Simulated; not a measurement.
**HfSi₁₅: geometry relaxation (part 1 of 2)**

The run: geometry relaxation of HfSi₁₅ (defect cell, 16 atoms in the cell). Method and program: DFT PBE, scalar-relativistic, plane waves, PAW, no spin polarisation.

The structure derives from a Materials Project entry. It belongs to a series of runs on one base structure; here: Hf on a Si site (b), charge +0, atoms relaxed at the host's cell.

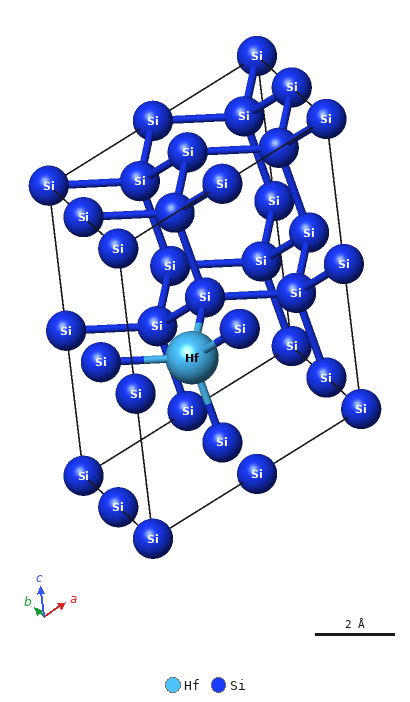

The starting structure (ball-and-stick view of the cell of the calculation, seen slightly off an axis). An atom can appear more than once, as a periodic image.

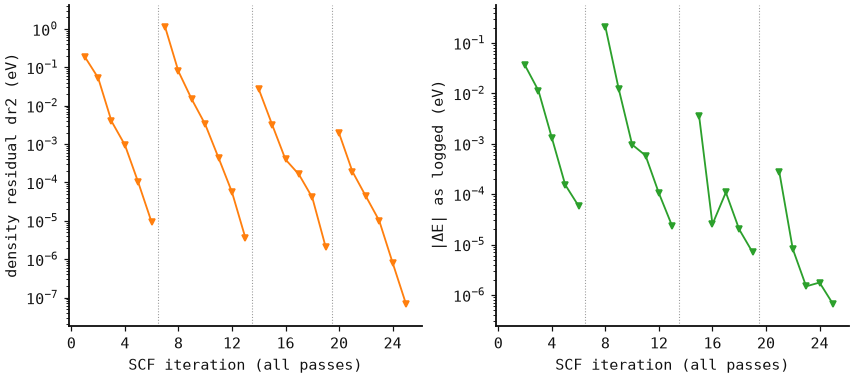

Convergence of the self-consistent field: density residual dr2 and size of the energy change against the SCF iteration. The dotted lines part the SCF passes of the relaxation: geometry steps, rejected trials and re-solves on a re-selected basis. The passes take 6, 7, 6 and 6 iterations.

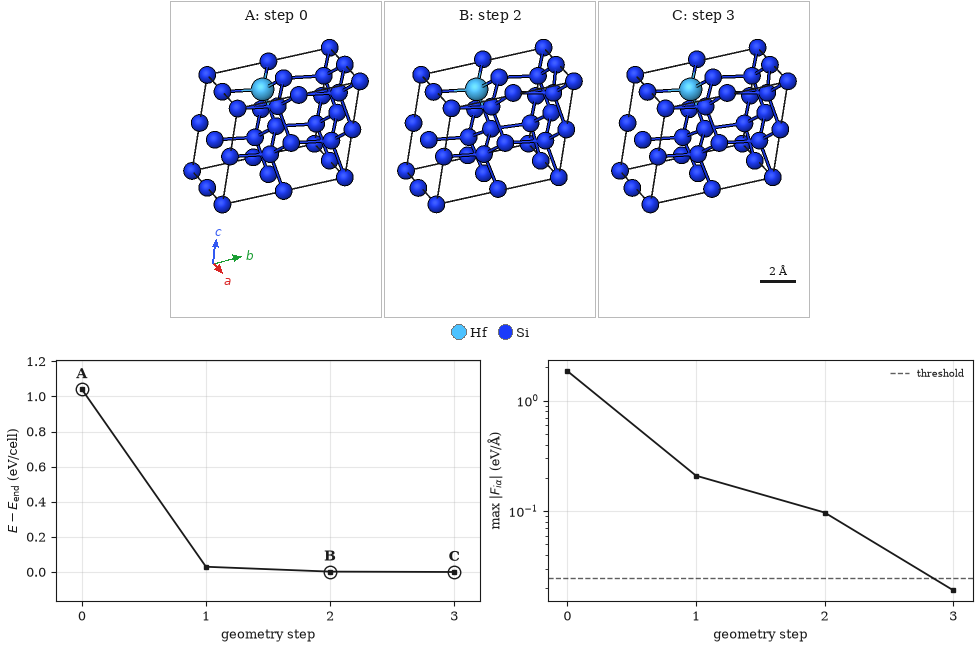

Frames of the relaxation (ball-and-stick view of the cell of the calculation (origin shifted), seen slightly off an axis) above the curves, on which the letters mark them (the first geometry is step 0 here and step 1 in the log).

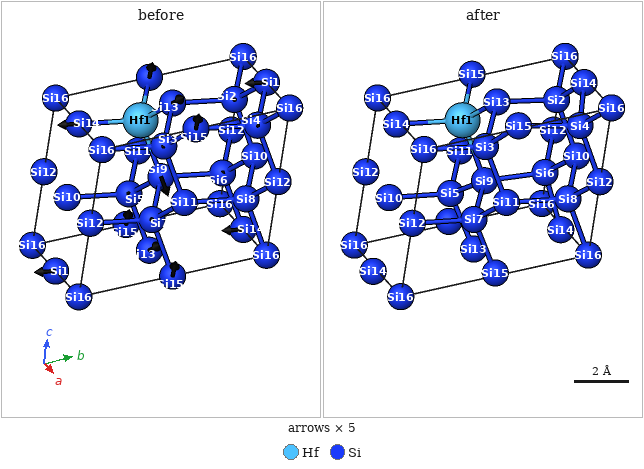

Before (left) and after (right) the relaxation, at one scale (ball-and-stick view of the cell of the calculation (origin shifted), seen slightly off an axis). The black arrows give the displacements, magnified 5 times. The largest moves, 0.17 Å, are those of Si9, Si13, Si14 and Si15. Hf stays in place. The cell doesn't change. Among the contacts that change: Hf1–Si13 2.369 → 2.538 Å, Si2–Si13 2.369 → 2.333 Å, Si2–Si10 2.369 → 2.358 Å. Among the angles that change: Si14–Si4–Si15 109.5° → 100.7°, Hf1–Si14–Si2 109.5° → 105.1°, Si2–Si14–Si4 109.5° → 113.5°. After 3 geometry steps the energy has fallen by 1.041 eV per cell of the calculation. Largest force component: 1.9 eV/Å at the start, 0.019 eV/Å at the end. (Atoms are counted from 1 in the order of the input.)

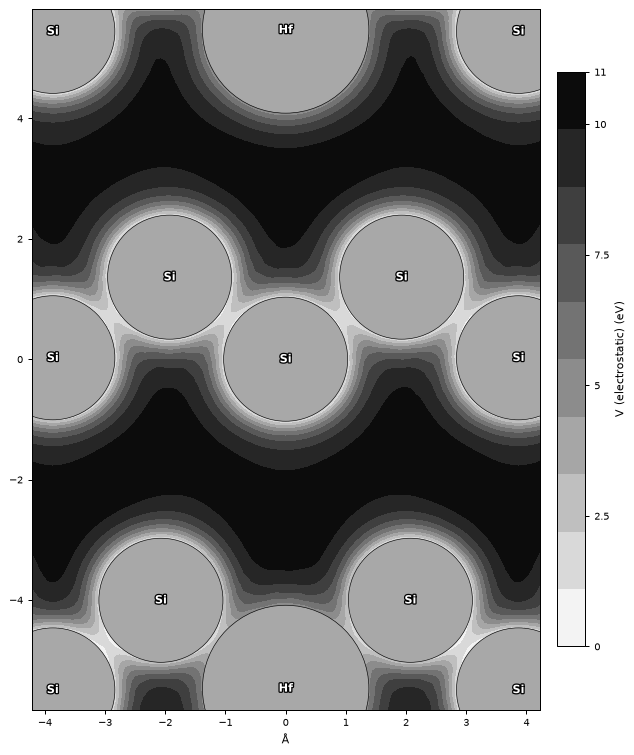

Electrostatic potential (local pseudopotential plus Hartree) felt by an electron on the (011̄) plane of the calculation cell. Grey discs, where drawn, cover atomic cores. Outside the cores the potential energy rises away from the atoms and is highest about 2.4 Å from the nearest atoms; outside the discs it spans about 11 eV, and its zero is arbitrary. In a PAW calculation such maps are meaningful between the atoms, not at the nuclei.

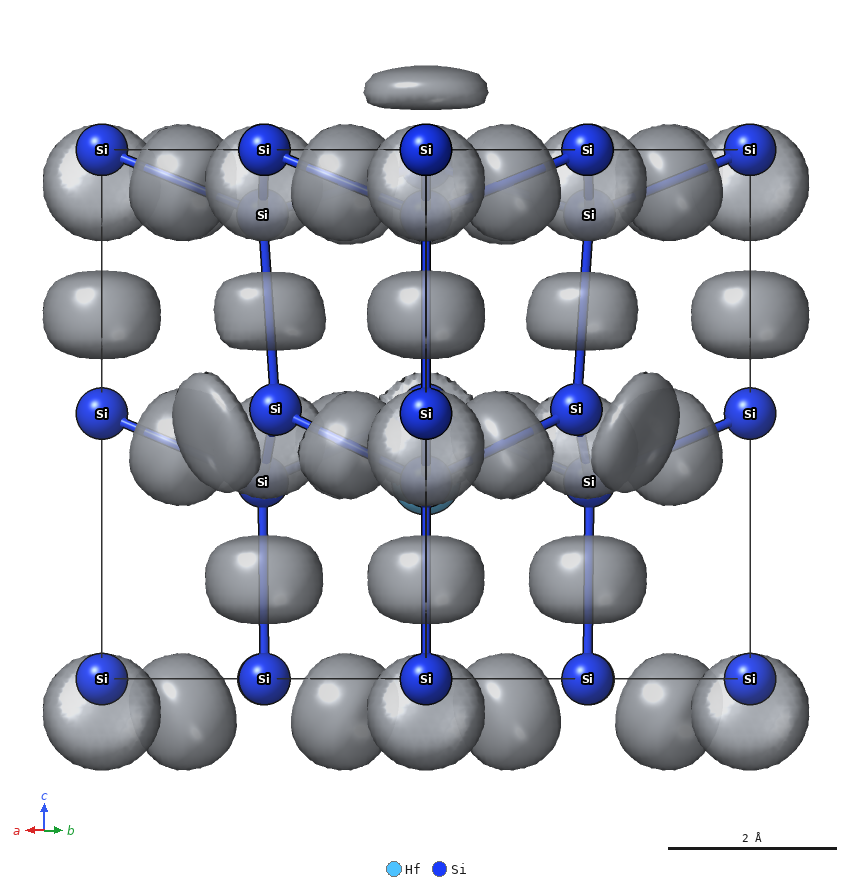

Isosurface of the electron localisation function at 0.8 (grey), seen along [110]. Only the valence region is drawn (cores and ρ < 0.01 e/Å³ removed). Sticks mark near contacts. The outline is the calculation cell. The ELF exceeds this value in 28 regions between bonded Si–Si atoms (shared pairs) and four lobes of the valence shell of Si pointing towards Hf, counted in one cell of 16 atoms.  Values along some short contacts: Si–Si (2.33 Å): the ELF peaks at about 0.95 between the atoms, which marks a shared electron pair. Hf–Si (2.54 Å): the ELF is about 0.65 at the midpoint.

These pictures come from the run below.

Input file
```yaml
crystal:
  lattice:
    - [0.0, 5.4700936587, -5.4700936587]
    - [5.4700936587, 5.4700936587, 0.0]
    - [5.4700936587, 0.0, -5.4700936587]
  atoms:
    - { symbol: Hf, position: [0.375, 0.375, 0.375] }
    - { symbol: Si, position: [0.375, 0.875, 0.375] }
    - { symbol: Si, position: [0.875, 0.375, 0.375] }
    - { symbol: Si, position: [0.875, 0.875, 0.375] }
    - { symbol: Si, position: [0.375, 0.375, 0.875] }
    - { symbol: Si, position: [0.375, 0.875, 0.875] }
    - { symbol: Si, position: [0.875, 0.375, 0.875] }
    - { symbol: Si, position: [0.875, 0.875, 0.875] }
    - { symbol: Si, position: [0.5, 0.5, 0.0] }
    - { symbol: Si, position: [0.5, 0.0, 0.0] }
    - { symbol: Si, position: [1.0, 0.5, 0.0] }
    - { symbol: Si, position: [1.0, 0.0, 0.0] }
    - { symbol: Si, position: [0.5, 0.5, 0.5] }
    - { symbol: Si, position: [0.5, 0.0, 0.5] }
    - { symbol: Si, position: [1.0, 0.5, 0.5] }
    - { symbol: Si, position: [1.0, 0.0, 0.5] }
  host:
    lattice:
      - [0.0, 2.7350468294, 2.7350468294]
      - [2.7350468294, 0.0, 2.7350468294]
      - [2.7350468294, 2.7350468294, 0.0]
    atoms:
      - { symbol: Si, position: [0.25, 0.25, 0.25] }
      - { symbol: Si, position: [0.0, 0.0, 0.0] }
basis:
  ecutwfc: 420
  xc_grid: 2
kpoints:
  mp_grid: { grid: [2, 2, 2], shift: [0.0, 0.0, 0.0] }
hamiltonian:
  xc: pbe
scf:
  occupations: { method: gaussian, width: 0.01 }
output:
  forces: true
  stress: false
  eigenvalues: true
  charged_corrections:
    defect_position: [0.375, 0.375, 0.375]
    epsilon: [[12.9823, 0.0, 0.0], [0.0, 12.9823, 0.0], [0.0, 0.0, 12.9823]]
  write_density: true
  write_potential: true
  elf: true
  volumetric_format: npy
relax:
  adjacent_minimum: "off"
  f_tol: 0.025
  max_steps: 45
```

Launch command:
```bash
dft run input.yaml --threads 4 --pin off --max-ram 10240MiB --backend cpu --events-out ev --progress --plain --runs-dir out
```

Output
```
Engine: dft, aarch64-unknown-linux-gnu
Pseudopotentials: kind: paw
Pseudopotential: Hf, paw, valence charge 26, recommended cutoff 420 eV (normal), Hf.paw
Pseudopotential: Si, paw, valence charge 4, recommended cutoff 420 eV (normal), Si.paw
Functional definition: PBE
  parameter kappa = 0.804
  parameter beta = 0.06672455060314922
  exchange = pbe_x(kappa = kappa, mu = beta*pi^2/3)
  correlation = pbe_c(beta = beta)
Crystal: 16 atoms, lattice volume = 327.351 Å³
Basis set: ecut = 420 eV, 6375 PW (Γ), exchange–correlation on 108×108×108 points (8 copies of the dense FFT grid, shifted against one another)
Bands: 59, of which v1, the nominal top of the filled ones, is band 43 counted from 1 (42 counted from 0)
Symmetry: 24 space group operations
Space group: F-43m (ITA 216), of the structure as read, at distance tolerance 6.9e-5 Å
k-points: 3 of 8
Non-local potential: Hf, projectors of the file, l = 0: 3, l = 1: 2, l = 2: 2, l = 3: 3
Non-local potential: Si, projectors of the file, l = 0: 2, l = 1: 2, l = 2: 2
PAW form: soft (Blöchl's): semilocal exchange-correlation on the pseudo side does not see the compensation charge
PAW one-centre angular grid: Hf, 590 points (default); XC on 64 Gauss nodes
PAW one-centre angular grid: Si, 110 points (default); XC on 64 Gauss nodes
Initial density: superposition of atomic densities (neutral atoms: chi_scale 0, normalization atom), corrected by the library's trained network
Initial wavefunctions: pseudopotential atomic-orbital guess
Functional: x = pbe(κ = 0.804, μ = 0.2195149727645171), c = pbe(β = 0.06672455060314922)
SCF iter   1: F=—  HF=-25253.753540 eV  |F-HF|=—  |Δ(HF+E_count)|=         —  Δρ=4.49e-3  dr2=1.89e-1  ethr=1.77e-3  ⟨swp⟩=7.0  Hψ=811  notcnv=0  defer=6
preconditioner: auto → Resta (q_TF=auto, 2.183 Å⁻¹)  ε∞=5.7  [insulator: Δε(μ)=0.075 eV  Ē_g=8.394 eV  σ=0.010 eV  W_gap=1.00  n_scr=58 (ndim 8)  ℏωp=18.1 eV  f_vac=0.000  D(μ)=0.00/eV (n_scr^D=0)  ε∞_Penn≈5.7]
SCF iter   2: F=—  HF=-25253.717955 eV  |F-HF|=—  |Δ(HF+E_count)|=   3.56e-2  Δρ=2.52e-3  dr2=5.34e-2  ethr=2.20e-4  ⟨swp⟩=2.3  Hψ=220  notcnv=0  defer=26
SCF iter   3: F=—  HF=-25253.706623 eV  |F-HF|=—  |Δ(HF+E_count)|=   1.13e-2  Δρ=7.64e-4  dr2=3.94e-3  ethr=6.21e-5  ⟨swp⟩=3.0  Hψ=294  notcnv=0  defer=29
SCF iter   4: F=—  HF=-25253.705315 eV  |F-HF|=—  |Δ(HF+E_count)|=   1.31e-3  Δρ=4.36e-4  dr2=9.49e-4  ethr=4.58e-6  ⟨swp⟩=2.7  Hψ=333  notcnv=0  defer=29
SCF iter   5: F=—  HF=-25253.705162 eV  |F-HF|=—  |Δ(HF+E_count)|=   1.53e-4  Δρ=1.40e-4  dr2=1.00e-4  ethr=1.10e-6  ⟨swp⟩=2.0  Hψ=276  notcnv=0  defer=29
SCF iter   6: F=-25253.705227 eV  HF=-25253.705220 eV  |F-HF|=7.45e-6  |Δ(HF+E_count)|=   5.81e-5  Δρ=4.53e-5  dr2=9.15e-6  ethr=1.82e-8  ⟨swp⟩=19.7  Hψ=1741  notcnv=0
SCF 1 converged in 6 iterations: F = -25253.705227 eV  dr2 = 9.15e-6
  greatest PAW one-centre occupation: 0.998 electrons in one spin orbital (limit 2), on the Hf atom at site 0 (counted from 0), in its partial waves of l = 0
relax step   1: F+E_penalty+E_count = -25253.70522724 eV  Δ(F+E_penalty+E_count) = +0.000e0 eV  max|allowed force component| = 1.858e0 eV/Å  Δτ_max = 0.0000 Å  (6 SCF iters, dr2 threshold 1.56e-5 eV, accepted)
Initial density: handed on by an earlier stage of this run
Initial wavefunctions: those handed on with the density
iter 1 solved again at ethr=1.29e-3 eV; its pass at ethr=3.10e-3 eV (dr2=1.11e0 eV) is discarded
SCF iter   1: F=—  HF=-25254.938554 eV  |F-HF|=—  |Δ(HF+E_count)|=         —  Δρ=1.08e-2  dr2=1.14e0  ethr=1.29e-3  ⟨swp⟩=1.0  Hψ=721  notcnv=0  defer=16
preconditioner: auto → Resta (q_TF=auto, 2.183 Å⁻¹)  ε∞=5.6  [insulator: Δε(μ)=0.028 eV  Ē_g=8.442 eV  σ=0.010 eV  W_gap=0.95  n_scr=58 (ndim 8)  ℏωp=18.1 eV  f_vac=0.000  D(μ)=12.92/eV (n_scr^D=112)  ε∞_Penn≈5.6]
SCF iter   2: F=—  HF=-25254.729492 eV  |F-HF|=—  |Δ(HF+E_count)|=   2.09e-1  Δρ=4.99e-3  dr2=7.84e-2  ethr=1.29e-3  ⟨swp⟩=2.7  Hψ=228  notcnv=0  defer=16
SCF iter   3: F=—  HF=-25254.717437 eV  |F-HF|=—  |Δ(HF+E_count)|=   1.21e-2  Δρ=2.18e-3  dr2=1.46e-2  ethr=9.12e-5  ⟨swp⟩=3.0  Hψ=341  notcnv=0  defer=23
SCF iter   4: F=—  HF=-25254.716477 eV  |F-HF|=—  |Δ(HF+E_count)|=   9.59e-4  Δρ=1.00e-3  dr2=3.27e-3  ethr=1.69e-5  ⟨swp⟩=2.3  Hψ=313  notcnv=0  defer=23
SCF iter   5: F=—  HF=-25254.715895 eV  |F-HF|=—  |Δ(HF+E_count)|=   5.83e-4  Δρ=3.24e-4  dr2=4.35e-4  ethr=3.80e-6  ⟨swp⟩=2.0  Hψ=299  notcnv=0  defer=23
SCF iter   6: F=—  HF=-25254.715999 eV  |F-HF|=—  |Δ(HF+E_count)|=   1.04e-4  Δρ=9.88e-5  dr2=5.61e-5  ethr=5.05e-7  ⟨swp⟩=3.0  Hψ=273  notcnv=0  defer=23
SCF iter   7: F=-25254.716021 eV  HF=-25254.716022 eV  |F-HF|=1.04e-6  |Δ(HF+E_count)|=   2.29e-5  Δρ=3.36e-5  dr2=3.61e-6  ethr=6.52e-8  ⟨swp⟩=18.3  Hψ=1731  notcnv=0
SCF 2 converged in 7 iterations: F = -25254.716021 eV  dr2 = 3.61e-6
relax step   2: F+E_penalty+E_count = -25254.71602076 eV  Δ(F+E_penalty+E_count) = -1.011e0 eV  max|allowed force component| = 2.095e-1 eV/Å  Δτ_max = 0.1989 Å  (7 SCF iters, dr2 threshold 1.00e-4 eV, accepted)
```

Timing: the PBE relaxation behind this (16 atoms in its input) needed 5.4 s of wall time on 4 threads of Arm Neoverse V1, with a peak memory of 0.67 GiB. The machine was shared, so the time is rough. The program was a development build.
